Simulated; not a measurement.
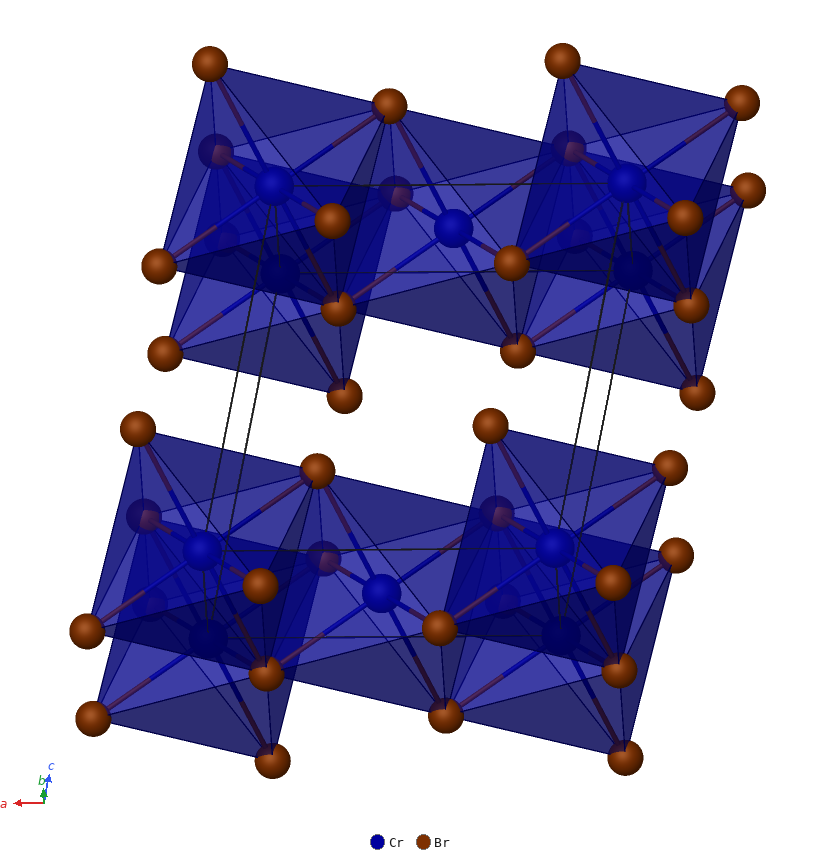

The crystal in a polyhedral representation, seen from a general direction. The wireframe shows the conventional unit cell. Some neighbours outside the box are added. Cell: a = 6.731 Å, b = 4.638 Å, c = 7.576 Å, α = 90.00°, β = 100.45°, γ = 90.00°.

Summary of the structure:

The material is CrBr2. The symmetry is that of C2/m (No. 12), on a base-centred monoclinic lattice. In the cell are 2 Cr, 4 Br, which makes 2 formula units. The polyhedra are CrBr6 octahedra; they share edges. Cr is linked to six Br in a distorted octahedral arrangement at about 2.7 to 3.1 Å. The coordination shell of Br holds three Cr in a trigonal pyramidal arrangement at about 2.7 to 3.1 Å. The contacts within bonding distance build CrBr2 layers parallel to (001).

Its origin is a structure listed in the Materials Project, with elements exchanged, so it need not be a known form of the compound. The cell was then strained or its atoms displaced on purpose. The program was used for an electronic-structure calculation on it.

At this level of theory the cell isn't at rest (stretched, at -5 GPa and force components up to 1.1 eV/Å), so its distances can differ from those at equilibrium, the more so the softer the solid.

Run time: the PBE single point behind this (3 atoms in its input) took 3.6 min of wall time on one thread (processor not recorded). The program was a development build.
